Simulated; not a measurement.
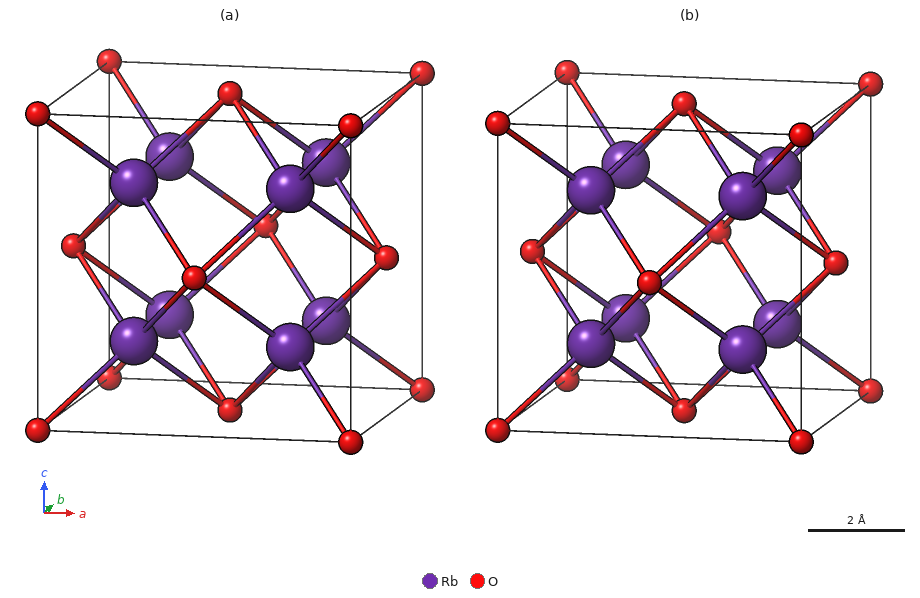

Left: a symmetric starting cell of Rb2O. Right: the same structure after one change, at the same scale. Style: ball-and-stick. Shown: the conventional cell (4 times the calculation's cell), slightly off an axis. Lengths and directions refer to the drawn axes.

All numbers below come from DFT PBE, scalar-relativistic, plane waves, PAW. (plane-wave cutoff 420 eV; k-point mesh 8 × 8 × 8; occupations gaussian; smearing width 0.02 eV; no spin polarisation)

> What was changed?

All lengths are scaled by −3.0 % (volume −8.8 %), the atoms keeping their fractional coordinates. No relaxation follows. The starting cell wasn't computed here and needn't be at equilibrium, so pressure and forces aren't due to the change alone.

> What does the change do?

The pressure is 4.8 GPa (not all of it need come from the change, since the unchanged cell can be under pressure at this level too). All forces vanish by symmetry. Near-neighbour distances before and after: O–Rb 2.919 → 2.830 Å. The space group stays Fm-3m (No. 225).

Run time: the PBE single point behind this (3 atoms in its input) needed 1 s of wall time on one thread (processor not recorded). The program was a development build.
